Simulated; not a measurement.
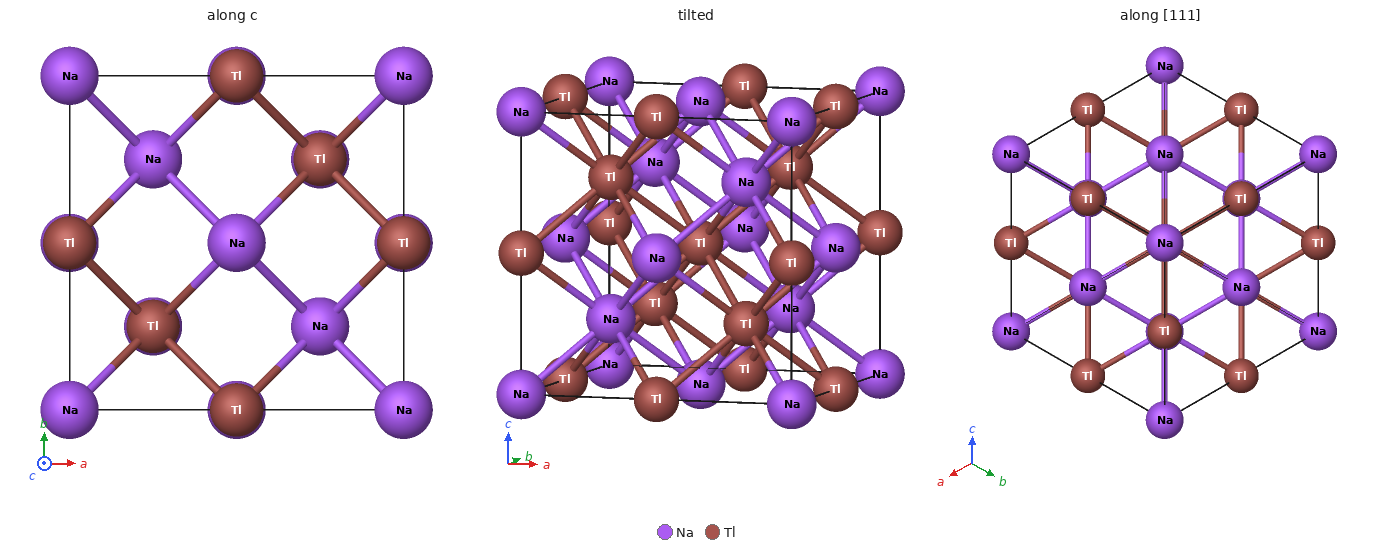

Ball-and-stick drawing of the structure, looking along the c axis, slightly off an axis and along [111]. The lines enclose the conventional unit cell; boundary atoms appear with their images.

Q: What is the formula unit?

A: NaTl. The cell holds 8 Na, 8 Tl, counting shared atoms by their share.

Q: Space group?

A: Fd-3m (No. 227), with Na on 8a and Tl on 8b.

Q: What are the neighbours of Na?

A: Each Na has four Na and four Tl in a cubic arrangement.

Q: To which atoms is each Tl bonded?

A: Four Na and four Tl in a cubic arrangement.

The initial geometry was a measured structure from the Crystallography Open Database. It is drawn as it came out of a relaxation with the program, DFT PBEsol, scalar-relativistic, plane waves, PAW.

The PBEsol cell relaxation behind this (4 atoms in its input) took 9.8 s on 4 threads of Intel Xeon Platinum 8259CL (Skylake/Cascade Lake), with a peak memory of 0.53 GiB. The host was shared, so the time is rough. The program was a development build.
